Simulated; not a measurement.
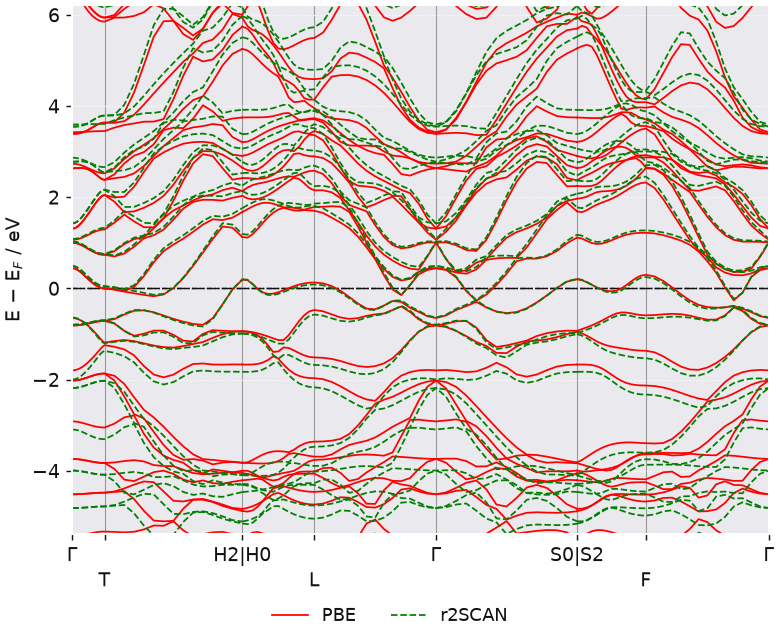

Band structures of Nb₄C₃, space group R-3m, 7 atoms in the cell, by two methods on the same cell. Each is counted from its own Fermi level.

**How do the methods compare?**

Both give a metal. The 7 bands that come within 1 eV of the Fermi level differ by 0.06 eV on average and by 0.17 eV at most (between L and Γ).

Settings. PBE: DFT PBE, scalar-relativistic, plane waves, PAW, no spin polarisation, 12×12×12 k mesh, 420 eV cutoff. r2SCAN: DFT r2SCAN, scalar-relativistic, plane waves, PAW, no spin polarisation, 12×12×12 k mesh, 500 eV cutoff, Gaussian smearing of 0.1 eV.

Of two timed runs behind this (inputs of 7 atoms), the shorter took 3.2 min of wall time and the longer 4.4 min, on one thread of AMD EPYC 7R43 (Zen 3). The hosts were shared, and the program was a development build.
